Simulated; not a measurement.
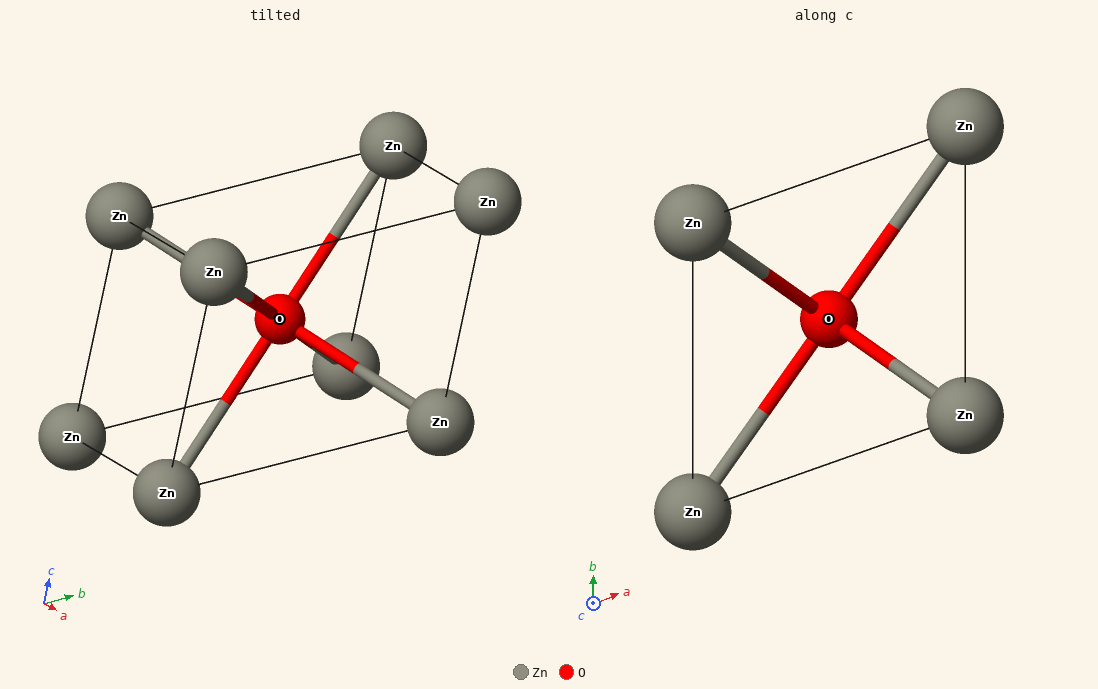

View slightly off an axis and along the c axis, drawn as a ball-and-stick model. Thin lines show the simulation cell, with boundary atoms drawn in all their periodic places.

The program read this input:
```yaml
crystal:
  lattice:
    - [0.0, 2.172023636, 2.172023636]
    - [2.172023636, 0.0, 2.172023636]
    - [2.172023636, 2.172023636, 0.0]
  atoms:
    - { symbol: Zn, position: [0.0, 0.0, 0.0] }
    - { symbol: O, position: [0.5, 0.5, 0.5] }
basis:
  ecutwfc: 420
kpoints:
  mp_grid: { grid: [14, 14, 14] }
hamiltonian:
  xc: pbesol
scf:
  occupations: { method: gaussian, width: 0.05 }
output:
  forces: true
  stress: true
  eigenvalues: true
  write_density: true
  write_potential: true
  elf: true
  volumetric_format: npy
```
Run as:
```sh
dft run input.yaml --threads 1 --pin off --max-ram 1331MiB --backend cpu --events-out ev --progress --plain --runs-dir out
```

All computed values are from DFT PBEsol, scalar-relativistic, plane waves, PAW. Settings: 420 eV cutoff, 14×14×14 k-mesh, Gaussian smearing of 0.05 eV, no spin polarisation.

### Does it come out as a metal, or with a gap?

A semiconductor at this level, with a gap of 0.63 eV on the k-mesh (the true edges may lie between mesh points, so the gap can be somewhat smaller).

### Would the cell expand or shrink if it could?

The computed pressure is -9.1 GPa (stretched: it would shrink).

Its origin is a structure listed in the Materials Project. The cell was then strained or its atoms displaced on purpose. The program was used for an electronic-structure calculation on it.

At this level of theory the cell isn't at rest (stretched, at -9 GPa), so its distances can differ from those at equilibrium, the more so the softer the solid.

The PBEsol single point behind this (2 atoms in its input) took 5.4 s of wall time on one thread (processor not recorded). The program was a development build.
